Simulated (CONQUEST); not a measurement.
Single-point calculation, with input and output: Fe

System: Fe (Im-3m, 2 atoms in the cell).
Method: Kohn-Sham DFT of a periodic cell, PBEsol, PseudoDojo NC PBEsol, spin-polarised (CONQUEST 1.3).

The structure derives from an entry of the Crystallography Open Database.

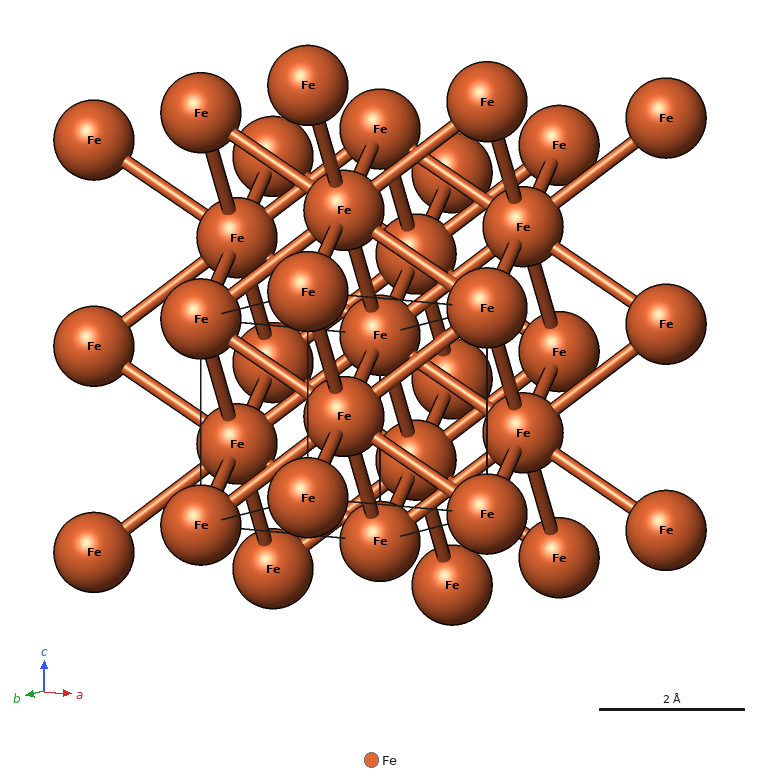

Figure 1. The structure (ball-and-stick view of the cell of the calculation, repeated 2 × 2 × 2, seen at an oblique angle). An atom can appear more than once, as a periodic image. Near neighbours in the periodic cell (some may lie outside the picture): Fe has 8 Fe at 2.50 Å.

### Key numbers

| quantity | value |
| --- | --- |
| outcome | converged |
| space group (tolerance 0.01 Å) | Im-3m (229) |
| electrons treated | 32 |
| free energy | −6814.1854 eV |
| gap on the k-point mesh | none (metallic) |
| net moment of the cell | 4.71 μB |
| pressure | −15.55 GPa |
| largest force (length of the vector) | under 0.001 eV/Å |
| hardware | 1 thread of Intel Xeon (Sapphire Rapids), 32 GiB of memory available, shared host |
| wall time | 3.4 min |
| peak memory | 0.61 GiB |

The cell is under a tension of 15.6 GPa at this level, so it is not at its equilibrium volume.

### Input file
```
IO.Title Fe
IO.Coordinates coords.dat
IO.FractionalAtomicCoords T
IO.Iprint 2
IO.Iprint_init 1
General.NumberOfSpecies 1
General.PseudopotentialType hamann
AtomMove.TypeOfRun static
AtomMove.FullStress T
Grid.GridCutoff 150
DM.SolutionMethod diagon
Diag.MPMesh T
Diag.GammaCentred T
Diag.MPMeshX 9
Diag.MPMeshY 9
Diag.MPMeshZ 9
Diag.kT 0.00183747
minE.SCTolerance 1e-6
SC.MaxIters 100
IO.AtomChargeOutput T
Spin.SpinPolarised T
Spin.FixSpin F
SC.LinearMixingFactor 0.3
SC.MaxPulay 8
IO.DumpChargeDensity T
IO.DumpESPot T
%block ChemicalSpeciesLabel
1 55.850 Fe
%endblock
%block Fe
Atom.SpinNeUp 9.5000
Atom.SpinNeDn 6.5000
%endblock
```

Command:
```bash
OMP_NUM_THREADS=1 Conquest
```

### Log
```
Simulation cell dimensions:     5.4537 a0 x     5.4537 a0 x     5.4537 a0

      Atomic coordinates (a0)
         Atom         X         Y         Z  Species
            1    0.0000    0.0000    0.0000        1
            2    2.7269    2.7269    2.7269        1

         Monkhorst-Pack mesh:   9 x   9 x   9 gamma-centred
        This calculation includes non-local pseudopotentials,
         with a maximum core radius of      6.87869511

    Job title: Fe
    Job to be run: static calculation

    Ground state search:
      Support functions represented with PAO basis
      1:1 PAO to SF mapping
      Spin-polarised electrons; population difference free
      Solving for the K matrix using diagonalisation
      Using Fermi-Dirac smearing

    Integration grid size:     32 x   32 x   32

    Integration grid spacing:  0.170 a0 x 0.170 a0 x 0.170 a0

    Number of species:  1
    --------------------------------------------------------
    |   #  mass (au)  Charge (e)  SF Rad (a0)  NSF  Label  |
    --------------------------------------------------------
    |   1     55.850      16.000        7.158   19  Fe     |
    --------------------------------------------------------
          SCF tolerance:                 0.00000100
          SCF iterations:               100

    LibXC version:  6. 2. 2
    Using the GGA functional Perdew, Burke & Ernzerhof SOL
    Using the GGA functional Perdew, Burke & Ernzerhof SOL

           radial cut-off to be used is taken to be max PAO cut-off radius for this species:    6.878695

           greatest ang. mom. for making density from PAOs:  2
    Minimum blocs/proc is      512. Maximum blocs/proc is      512
    set_atom_dens: In set_atomic_density, electrons (spin=1):      19.000000000000
    set_atom_dens: In set_atomic_density, electrons (spin=2):      13.000000000000
 matrix_size & matrix_size_padH =           38          38

    Screened ion int: energy:    -204.851035018867 Ha

    new_SC_potl: Starting.  Tolerance:  0.10000E-05

    PulayMixSC: Starting Pulay mixing, A_up =  0.300 A_dn =  0.300
    PulayMixSC: Spin populations are to be relaxed.
          Harris-Foulkes Energy            :      -250.401016887244765 Ha
          GroundState Energy (E-(1/2)TS)   :      -250.401358007753714 Ha
          Free Energy (E-TS)               :      -250.401699128262663 Ha
          DFT Total Energy                 :      -250.410192339156310 Ha
          Total number of electrons        :        31.999999999999787
          Number of electrons spin up      :        19.000000000000245
          Number of electrons spin down    :        12.999999999999543
          Spin polarisation (NeUP - NeDN)  :         6.000000000000702
    PulayMixSC: Pulay iteration     1 residual:              0.85895E-02
          Harris-Foulkes Energy            :      -250.407035311723888 Ha
          GroundState Energy (E-(1/2)TS)   :      -250.407351918473267 Ha
          Free Energy (E-TS)               :      -250.407668525222675 Ha
          DFT Total Energy                 :      -250.414686202356108 Ha
          Total number of electrons        :        32.000009005585859
          Number of electrons spin up      :        18.853244546928956
          Number of electrons spin down    :        13.146764458656904
          Spin polarisation (NeUP - NeDN)  :         5.706480088272052
    PulayMixSC: Pulay iteration     2 residual:              0.59512E-02
          Harris-Foulkes Energy            :      -250.415273846100177 Ha
          GroundState Energy (E-(1/2)TS)   :      -250.415623808715367 Ha
          Free Energy (E-TS)               :      -250.415973771330584 Ha
          DFT Total Energy                 :      -250.415747284704196 Ha
          Total number of electrons        :        32.000027425592478
          Number of electrons spin up      :        18.557897502141223
          Number of electrons spin down    :        13.442129923451251
          Spin polarisation (NeUP - NeDN)  :         5.115767578689972
    PulayMixSC: Pulay iteration     3 residual:              0.11172E-02
          Harris-Foulkes Energy            :      -250.415802867424418 Ha
          GroundState Energy (E-(1/2)TS)   :      -250.416156240081307 Ha
          Free Energy (E-TS)               :      -250.416509612738167 Ha
          DFT Total Energy                 :      -250.415915750005411 Ha
          Total number of electrons        :        32.000030627111713
          Number of electrons spin up      :        18.477689380980060
          Number of electrons spin down    :        13.522341246131656
          Spin polarisation (NeUP - NeDN)  :         4.955348134848403
    PulayMixSC: Pulay iteration     4 residual:              0.41176E-03
          Harris-Foulkes Energy            :      -250.415968946272471 Ha
          GroundState Energy (E-(1/2)TS)   :      -250.416324519399950 Ha
          Free Energy (E-TS)               :      -250.416680092527400 Ha
          DFT Total Energy                 :      -250.415966369689613 Ha
          Total number of electrons        :        32.000027851046610
          Number of electrons spin up      :        18.387049995844045
          Number of electrons spin down    :        13.612977855202562
          Spin polarisation (NeUP - NeDN)  :         4.774072140641483
    PulayMixSC: Pulay iteration     5 residual:              0.13190E-03
          Harris-Foulkes Energy            :      -250.415982338169101 Ha
          GroundState Energy (E-(1/2)TS)   :      -250.416335215911715 Ha
          Free Energy (E-TS)               :      -250.416688093654329 Ha
          DFT Total Energy                 :      -250.415975481808971 Ha
          Total number of electrons        :        32.000028673336693
          Number of electrons spin up      :        18.382022590704814
          Number of electrons spin down    :        13.618006082631881
          Spin polarisation (NeUP - NeDN)  :         4.764016508072933
    PulayMixSC: Pulay iteration     6 residual:              0.14770E-03
          Harris-Foulkes Energy            :      -250.415986551400636 Ha
          GroundState Energy (E-(1/2)TS)   :      -250.416341230314941 Ha
          Free Energy (E-TS)               :      -250.416695909229247 Ha
          DFT Total Energy                 :      -250.415986306921184 Ha
          Total number of electrons        :        32.000030419801803
          Number of electrons spin up      :        18.355342276669106
          Number of electrons spin down    :        13.644688143132697
          Spin polarisation (NeUP - NeDN)  :         4.710654133536408
    PulayMixSC: Pulay iteration     7 residual:              0.33524E-04
          Harris-Foulkes Energy            :      -250.415987409349270 Ha
          GroundState Energy (E-(1/2)TS)   :      -250.416341616251657 Ha
          Free Energy (E-TS)               :      -250.416695823154072 Ha
          DFT Total Energy                 :      -250.415986111324770 Ha
          Total number of electrons        :        32.000030316952831
          Number of electrons spin up      :        18.349226568569215
          Number of electrons spin down    :        13.650803748383618
          Spin polarisation (NeUP - NeDN)  :         4.698422820185597
    PulayMixSC: Pulay iteration     8 residual:              0.23578E-04
          Harris-Foulkes Energy            :      -250.415985713917109 Ha
          GroundState Energy (E-(1/2)TS)   :      -250.416340647214582 Ha
          Free Energy (E-TS)               :      -250.416695580512084 Ha
          DFT Total Energy                 :      -250.415985712041618 Ha
          Total number of electrons        :        32.000029261012131
          Number of electrons spin up      :        18.352500785963798
          Number of electrons spin down    :        13.647528475048334
          Spin polarisation (NeUP - NeDN)  :         4.704972310915464
    PulayMixSC: Pulay iteration     9 residual:              0.13620E-05
          Harris-Foulkes Energy            :      -250.415986055919518 Ha
          GroundState Energy (E-(1/2)TS)   :      -250.416340985473965 Ha
          Free Energy (E-TS)               :      -250.416695915028413 Ha
          DFT Total Energy                 :      -250.415986054704433 Ha
          Total number of electrons        :        32.000028758497237
          Number of electrons spin up      :        18.352719402293776
          Number of electrons spin down    :        13.647309356203458
          Spin polarisation (NeUP - NeDN)  :         4.705410046090318
    PulayMixSC: Pulay iteration    10 residual:              0.74823E-06
    PulayMixSC: Reached SCF tolerance of  0.74823E-06 after     10 iterations
      | Number of electrons (u/d)=        18.352719       13.647309
      |* band energy as 2Tr[K.H] =       -46.365681394555928 Ha
      |  screened ion-ion energy =      -204.851035018867350 Ha
      |  Ha correction           =         0.527399234171684 Ha
      |  XC correction           =         0.273333657303333 Ha
      | GS Energy as E-(1/2)TS   =      -250.416340985473965 Ha
      | Free Energy as E-TS      =      -250.416695915028413 Ha
      |* Harris-Foulkes energy   =      -250.415986055919518 Ha
      |* DFT total energy        =      -250.415986054704433 Ha
      |  estimated accuracy      =        -0.000000001215085 Ha

    force: Forces on atoms (Ha/a0)
    force:  Atom   X              Y              Z
    force:     1  -0.0000000000   0.0000000000  -0.0000000000
    force:     2  -0.0000000000   0.0000000000   0.0000000000

    force: Maximum force :        0.00000000(Ha/a0) on atom         2 in z direction
    force: Force Residual:        0.00000000 Ha/a0
    force: Total stress:         15.55092082     0.00000000     0.00000000 GPa
                             0.00000000    15.55092082     0.00000000
                             0.00000000     0.00000000    15.55092082
    force: Average pressure:    -15.55092082 GPa

    force: Finished force
    get_E_and_F: Change in energy during last step of electronic optimisation: -0.34200E-06

    BIBLIOGRAPHY: Please consider citing the following references in the conquest.bib file

    CONQUEST:         Bowler2002pt, Miyazaki2004, Nakata2020
    Basis:            Bowler2019
    DM:               Bowler:2006xr
    Pseudopotentials: Hamann2013, Bowler2019
    XC references from LibXC:
```

### File coords.dat
```
    5.4537495957     0.0000000000     0.0000000000
    0.0000000000     5.4537495957     0.0000000000
    0.0000000000     0.0000000000     5.4537495957
2
  0.0000000000   0.0000000000   0.0000000000 1 T T T
  0.5000000000   0.5000000000   0.5000000000 1 T T T
```
